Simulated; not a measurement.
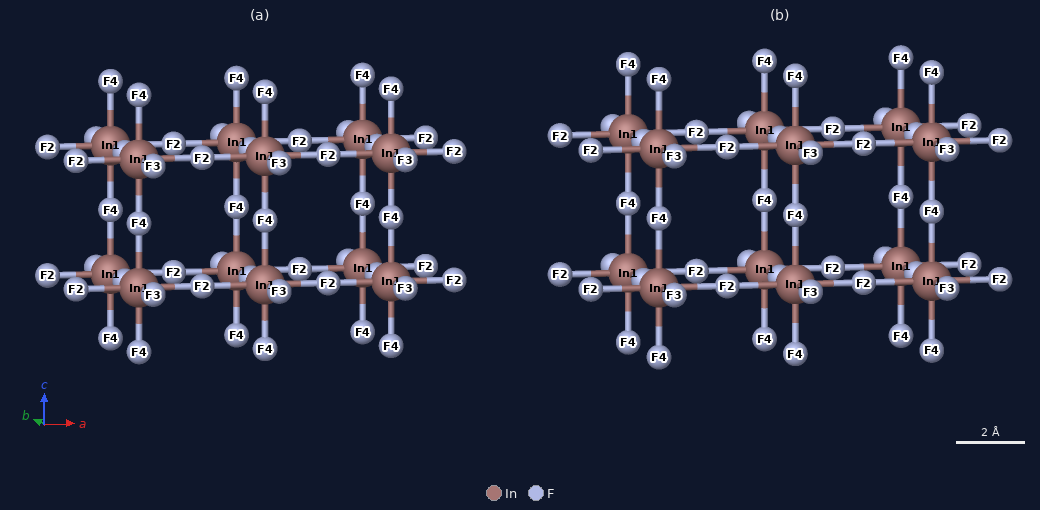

The structure of crystalline InF$_{3}$ (a generated structure, set up in Pm-3m) (coarse preliminary run) before (left) and after (right) a relaxation, at one scale.

A ball-and-stick model of the cell of the calculation, repeated 2 × 1 × 1 with one cell outlined, seen slightly off an axis.

Case: Sc → In on all its sites, cell and atoms relaxed.

All numbers below come from DFT r2SCAN, scalar-relativistic, plane waves, PAW.

The input:
```yaml
crystal:
  lattice:
    - [3.824261429, 0.0, 0.0]
    - [0.0, 3.824261429, 0.0]
    - [0.0, 0.0, 3.824261429]
  atoms:
    - { symbol: In, position: [0.0, 0.0, 0.0] }
    - { symbol: F, position: [0.5, 0.0, 0.0] }
    - { symbol: F, position: [0.0, 0.5, 0.0] }
    - { symbol: F, position: [0.0, 0.0, 0.5] }
basis:
  ecutwfc: 500
kpoints:
  mp_grid: { grid: [6, 6, 6] }
hamiltonian:
  xc: r2scan
scf:
  occupations: { method: gaussian, width: 0.1 }
output:
  forces: true
  stress: true
  eigenvalues: true
relax:
  adjacent_minimum: "off"
  f_tol: 0.05
  max_steps: 60
  cell: { stress_tol: 0.5 }
```

Run as
```bash
dft run input.yaml --threads 1 --pin off --max-ram 2560MiB --backend cpu --events-out ev --progress --plain --runs-dir out
```

What changed between the two?

No atom moves by more than 0.005 Å relative to the cell. The drawn cell changes as follows: a = b = c 3.824 → 4.137 Å (+8.2 %); the volume changes by +26.6 %. Among the contacts that change: In1–F2 1.912 → 2.069 Å. The space group stays Pm-3m (No. 221). After 3 accepted moves (4 points after the start) the energy has fallen by 1.462 eV per cell of the calculation. All forces vanish by symmetry, so only the cell relaxes. The pressure goes from 39.34 to −0.07 GPa. At 1 point the geometry stayed and the basis and grid were re-selected for the new cell (energy shift of 8.7 meV per cell of the calculation at most each time).

Run time: the r2SCAN cell relaxation behind this (4 atoms in its input) took 11 s on one thread of Intel Xeon 6975P-C (Granite Rapids), with a peak memory of 0.54 GiB. The host was shared, so the time is rough. The program was a development build.
